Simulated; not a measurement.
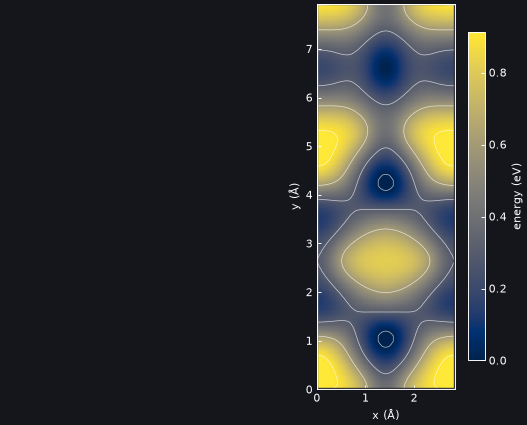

Cl on a Ti(110) slab cut from the P6/mmm phase, its upper half relaxed before the scan (9 atoms of substrate and one adsorbate in a 1 × 1 cell). 
- Cl is moved over the surface cell; relaxed at each place: the height of the adsorbate's atoms; substrate rigid; the origin of the map has the adsorbate above Ti8.
- Places are given modulo a cell vector. The map is drawn in real space over the plane of the surface.
- The scan uses a 6 × 6 grid; 16 points were computed and 20 follow by symmetry.
- All energies are given in eV relative to the lowest grid point.
- With one adsorbate in each 1 × 1 cell, its nearest image is 2.8 Å away, so neighbouring adsorbates interact.
- This map comes from DFT PBE, scalar-relativistic, plane waves, PAW. Settings: cutoff 420 eV, k-mesh 9×4×1, gaussian smearing 0.1 eV, no spin polarisation.

Drawn: a smooth colour map with a few white contour lines, the outline of one cell of the plane. Between grid points the surface is interpolated.

The lowest grid point is at a fourfold hollow over a second-layer Ti atom, (3/6, 5/6) of the cell vectors. Higher local minima lie near (3/6, 1/6) of the cell vectors [nearest 1 Ti at 2.31 Å] (0.07 eV above the lowest at that grid point); a bridge site between two Ti atoms, (0/6, 5/6) of the cell vectors (0.19 eV above the lowest at that grid point); a bridge site between two Ti atoms, (0/6, 2/6) of the cell vectors (0.30 eV above the lowest at that grid point). The highest grid point, the top site over a surface Ti atom, (0/6, 0/6) of the cell vectors, lies 0.91 eV above the lowest. On the interpolated surface the easiest way out of the lowest well to the well at a bridge site between two Ti atoms, (0/6, 5/6) of the cell vectors passes a barrier of about 0.26 eV. At the lowest point the adsorbate has 4 Ti at 2.58 Å as nearest neighbours, at the highest 1 Ti at 2.23 Å. Its relaxed height above the top atom is 1.70 Å at the lowest and 2.23 Å at the highest point.

Cl is replaced by S; all else is set up alike.

### What does this change do to the map?

The lowest place stays at a fourfold hollow over a second-layer Ti atom, (3/6, 5/6) of the cell vectors. The span from the lowest to the highest grid point grows from 0.91 to 1.53 eV. The easiest pass out of the lowest well goes from about 0.26 to about 0.69 eV on the interpolated surfaces. Higher wells of the new map: (2/6, 1/6) of the cell vectors [nearest 2 Ti at 2.33 Å], 0.32 eV up (that grid point lay 0.21 eV up before). In the new map: at the lowest point the adsorbate has 4 Ti at 2.46 Å as nearest neighbours, at the highest 1 Ti at 2.22 Å. Its relaxed height above the top atom is 1.51 Å at the lowest and 2.22 Å at the highest point.

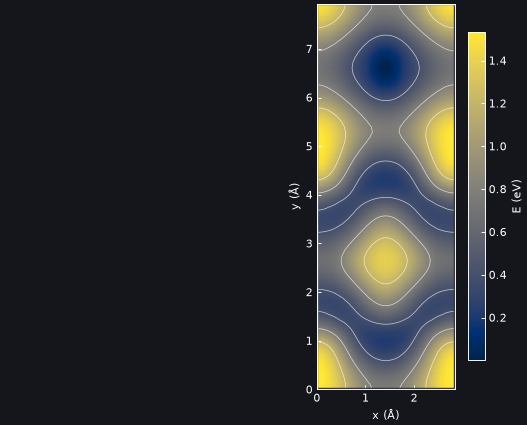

The map after the change, on a colour scale of its own. The picture shows a smooth colour map with a few white contour lines, the outline of one cell of the plane. Between grid points the surface is interpolated.

PAW datasets: the set soft_1.

Cost: of two timed runs behind this (inputs of 10 atoms), the shorter took 7.3 min of wall time and the longer 14 min, on 4 threads of Arm Neoverse V2 or Intel Xeon 6975P-C (Granite Rapids). Launch command: `dft run input.yaml --threads 4 --pin off --max-ram 12288MiB --backend cpu --events-out ev --progress --plain --runs-dir out`. The hosts were shared, so the times are rough. The program was a development build.
